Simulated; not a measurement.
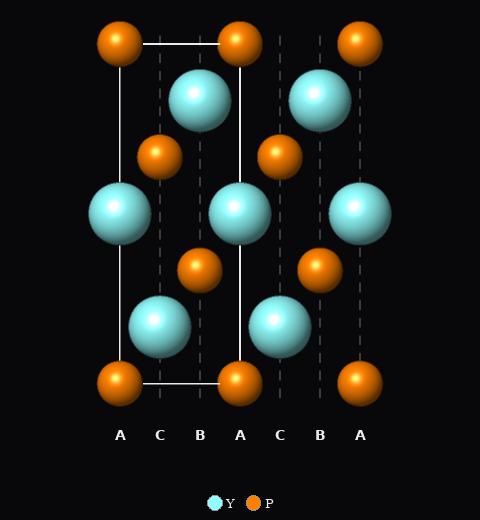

Projection along an edge of the hexagonal mesh, stacking direction [111] upwards. The dashed lines mark the three columns A (0, 0), B (1/3, 2/3) and C (2/3, 1/3). The box is the hexagonal cell of the face-centred cubic lattice. The sequence starts with the first layer at or above the cell's origin.

The compound is YP (space group Fm-3m, No. 225), taken as a calculation's input that goes back to an entry of the Crystallography Open Database (an earlier step may have relaxed or displaced it).

### List the layers of one repeat.

P(A) – Y(C) – P(B) – Y(A) – P(C) – Y(B) (six layers in 9.81 Å).

### How are the P layers alone stacked?

P layers alone: ABC, the cubic close-packed type.

### Which positions between or in the P layers do the other atoms fill?

Y: three octahedral sites (per hexagonal cell).

Heights of the layers:

```json
{"layer": "1", "atoms (column)": "P(A)", "height (Å)": "0.00", "to next (Å)": "1.63"}
{"layer": "2", "atoms (column)": "Y(C)", "height (Å)": "1.63", "to next (Å)": "1.63"}
{"layer": "3", "atoms (column)": "P(B)", "height (Å)": "3.27", "to next (Å)": "1.63"}
{"layer": "4", "atoms (column)": "Y(A)", "height (Å)": "4.90", "to next (Å)": "1.63"}
{"layer": "5", "atoms (column)": "P(C)", "height (Å)": "6.54", "to next (Å)": "1.63"}
{"layer": "6", "atoms (column)": "Y(B)", "height (Å)": "8.17", "to next (Å)": "1.63"}
```

Timing: the calculation behind this (2 atoms in its input) took 12 s (wall time) on one thread (processor not recorded). Command: `dft run input.yaml --threads 1 --pin off --max-ram 2048MiB --backend cpu --events-out ev --progress --plain --runs-dir out`. The program was a development build.
